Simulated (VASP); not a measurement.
System: cubic antiperovskite-type Li$_{3}$OBr, space group Pm-3m, 5 atoms in the cell.

```cif
data_structure
_symmetry_space_group_name_H-M 'P 1'
_symmetry_Int_Tables_number 1
_cell_length_a 4.0560
_cell_length_b 4.0560
_cell_length_c 4.0560
_cell_angle_alpha 90.000
_cell_angle_beta 90.000
_cell_angle_gamma 90.000
_cell_volume 66.73
loop_
_atom_site_label
_atom_site_type_symbol
_atom_site_fract_x
_atom_site_fract_y
_atom_site_fract_z
_atom_site_occupancy
Br1 Br 0.50000 0.50000 0.50000 1
O1 O 0.00000 0.00000 0.00000 1
Li1 Li 0.00000 0.00000 0.50000 1
Li2 Li 0.50000 0.00000 0.00000 1
Li3 Li 0.00000 0.50000 0.00000 1
```

Method: PBE with TS dispersion, VASP PAW PBE potentials, release 64 (Br, O, Li), no spin polarisation, no spin-orbit coupling, 7×7×7 k mesh, 500 eV cutoff, Gaussian smearing of 0.05 eV (VASP).

Predict the main features of the band structure and density of states. The path is Γ–X–M–Γ–R–X|M–R.

An insulator. The gap along this path is 4.09 eV and indirect, from the valence-band top at M to the conduction-band bottom at Γ; the smallest direct gap is 4.35 eV, at M. Two bands meet at the valence-band top at M: it is doubly degenerate (spin aside). The top valence band spans 1.0 eV and the lowest conduction band 3.7 eV. The direct gaps are 4.35 eV at M, 6.73 eV at X and 4.47 eV at Γ.

Spin-orbit coupling is left out, which matters for Br. LDA, GGA and most meta-GGA functionals understate gaps.

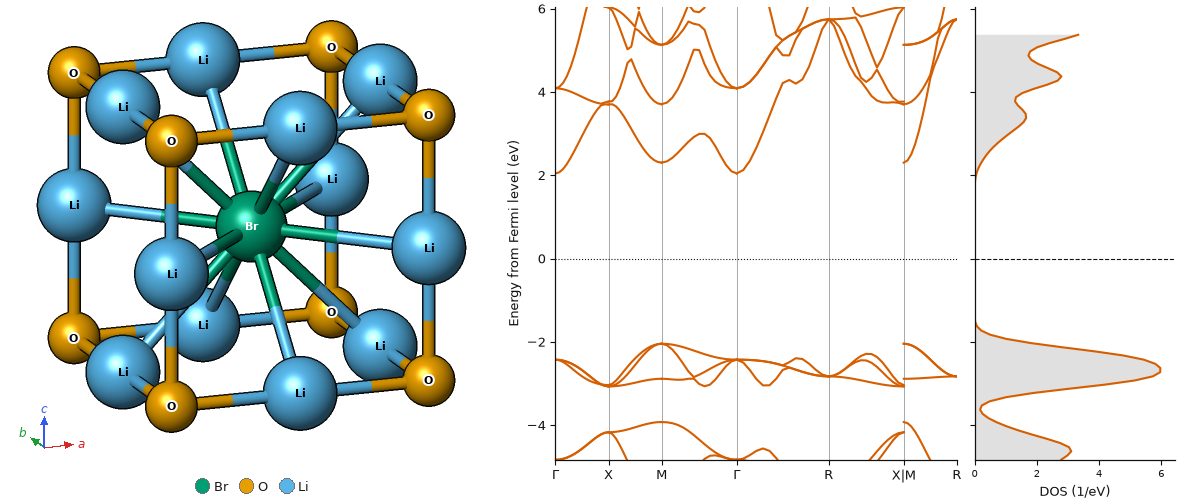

Band structure and density of states, beside the structure. Energies are counted from the Fermi level, put mid-gap where there is a gap. The DOS curve is built from the levels of the k mesh with Gaussians 0.55 eV wide, which also blur the band edges; ripples of that width can come from the mesh.

Cost: the VASP run behind this (5 atoms in its input) took 89 s of wall time on one MPI rank of Intel Xeon Platinum 8488C (Sapphire Rapids). The host was shared with other jobs, which can slow a run.
